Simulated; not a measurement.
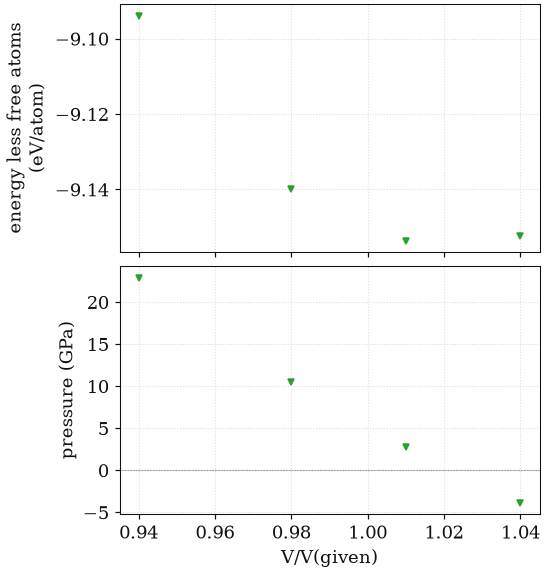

Figure. Energy less free atoms and pressure against V/V(given) for ZrO₂, space group P4_2/nmc (No. 137).

V(given) is 11.16 Å³/atom.

The energy less free atoms is −9.0939 eV/atom at V/V(given) 0.94 and −9.1523 eV/atom at 1.04; the lowest computed point is at V/V(given) 1.01 (−9.1536 eV/atom). The pressure falls from 22.9 GPa at V/V(given) 0.94 to −3.9 GPa at 1.04, and changes sign near 1.02.

Method: periodic Kohn-Sham DFT of a crystal at fixed atoms, scaled to the stated factor times the given cell; pressure positive in compression, energy less spherical unpolarised free atoms. Level: PBE.

| setting | value |
| --- | --- |
| method | all-electron LAPW |
| relativity | scalar |
| k mesh | 6×6×4 |
| occupations | Fermi–Dirac |
| smearing width | 0.01 eV |
| basis error target | 0.5 (meV/atom) |
| nucleus | Gaussian |

The given structure:
```yaml
crystal:
  lattice:
    - [3.59610, 0.00000, 0.00000]
    - [0.00000, 3.59610, 0.00000]
    - [0.00000, 0.00000, 5.17700]
  atoms:
    - { symbol: Zr, position: [0.00000, 0.00000, 0.00000] }
    - { symbol: Zr, position: [0.50000, 0.50000, 0.50000] }
    - { symbol: O, position: [0.00000, 0.50000, 0.20300] }
    - { symbol: O, position: [0.00000, 0.50000, 0.70300] }
    - { symbol: O, position: [0.50000, 0.00000, 0.29700] }
    - { symbol: O, position: [0.50000, 0.00000, 0.79700] }
```

Note: the atomic fractions, and in a volume scan the shape, are frozen while scaling, which makes layered, chain and framework solids too stiff.

Run times: 4 timed runs behind this (inputs of 6 atoms) took 44 to 45 s of wall time each, on 2 threads of Arm Neoverse V1. Launch command: `dft run input.yaml --threads 2 --pin off --max-ram 6144MiB --backend cpu --events-out ev --progress --plain --runs-dir out`. The hosts were shared with other jobs. The program was a development build.
